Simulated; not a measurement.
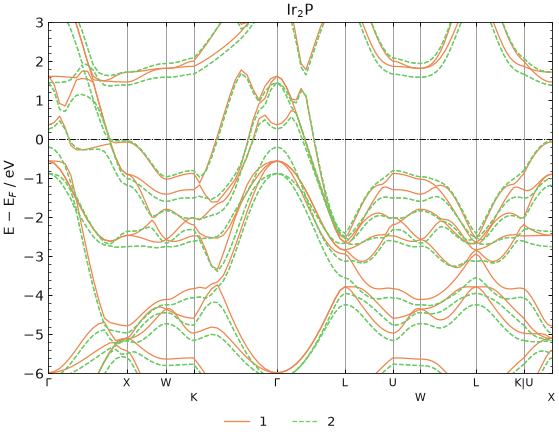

Band structures of antifluorite-type Ir₂P, space group Fm-3m, 3 atoms in the primitive cell (cubic a = 5.535 Å), by two methods on the same cell. Each is counted from its own Fermi level.

Which curve is which? The methods: PBEsol+SOC, PBEsol.

1 is PBEsol; 2 is PBEsol+SOC. PBEsol gives a metal and PBEsol+SOC gives a metal. Spin-orbit coupling splits levels that are degenerate without it.

Settings. PBEsol: built-in PAW earlier set, no spin polarisation, no spin-orbit coupling, 8×8×8 k mesh, 620 eV cutoff, Fermi-Dirac smearing of 0.05 eV. PBEsol+SOC: built-in PAW, spin-orbit coupling, no magnetisation, 6×6×6 k mesh, 420 eV cutoff, Fermi-Dirac smearing of 0.05 eV.

The PAW data sets were made with another functional.

Wall time of the runs with 3 atoms in the input: PBEsol band structure, 17 s; PBEsol band structure with spin-orbit coupling, 34 s. They ran on 2 threads of Arm Neoverse V1. This isn't a like-for-like benchmark. The hosts were shared, and the program was a development build.
